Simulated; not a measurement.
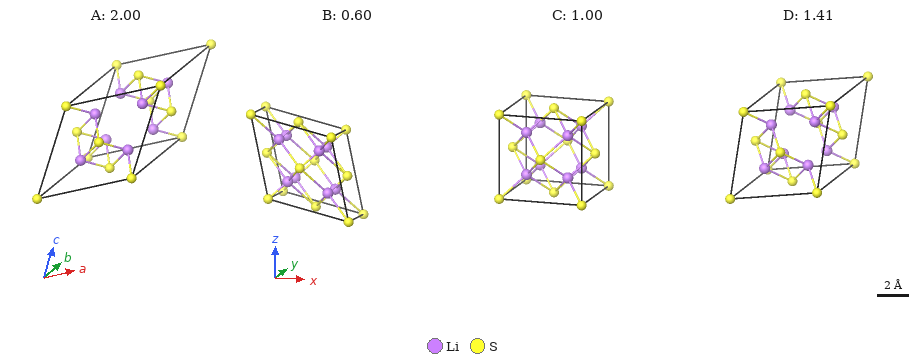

Energy scan for crystalline Li2S (Fm-3m), in which the ratio of the cell's length along [111] to its lengths across, counted as 1 for the reference, is changed at fixed volume (a trigonal path), with the atoms kept at their fractional coordinates. x, y and z are the Cartesian axes of the input. A ball-and-stick model of the conventional cell (4 times the calculation's cell), seen slightly off an axis. Lengths and directions refer to the drawn axes.

Computed with DFT LDA, scalar-relativistic, plane waves, PAW. Set-up: plane-wave cutoff 420 eV; k-point mesh 8 × 8 × 8; occupations gaussian; smearing width 0.05 eV; no spin polarisation. Energies (free energies at the smearing named) are counted from the cell as listed in its source, which wasn't relaxed.

### Rank the frames from lowest to highest energy.

Lowest first: C (the relative ratio 1.00, 0 meV/atom), D (the relative ratio 1.41, 198 meV/atom), A (the relative ratio 2.00, 633 meV/atom), B (the relative ratio 0.60, 1019 meV/atom). Over the whole scan: of the computed points the lowest is at the relative ratio 1.00, 0 meV/atom. The end points stand at 2411 meV/atom (0.50) and 633 meV/atom (2.00). The unrelaxed reference is under a pressure of −3.0 GPa. The distortion takes the space group from Fm-3m to R-3m. At the relative ratio 2.00 the cell of the drawing goes a 5.708 → 6.407 Å, b 5.708 → 6.407 Å, c 5.708 → 6.407 Å, α 90.0° → 60.0°, β 90.0° → 60.0°, γ 90.0° → 60.0°. The band gap on the mesh, 3.17 eV in the reference, closes at 1.70, 2.00.

Timing: 11 of the runs behind this (LDA single point; inputs of 3 atoms) needed 0.93 to 2.1 s of wall time each (median 1.7 s), on one thread (processor not recorded). The program was a development build.
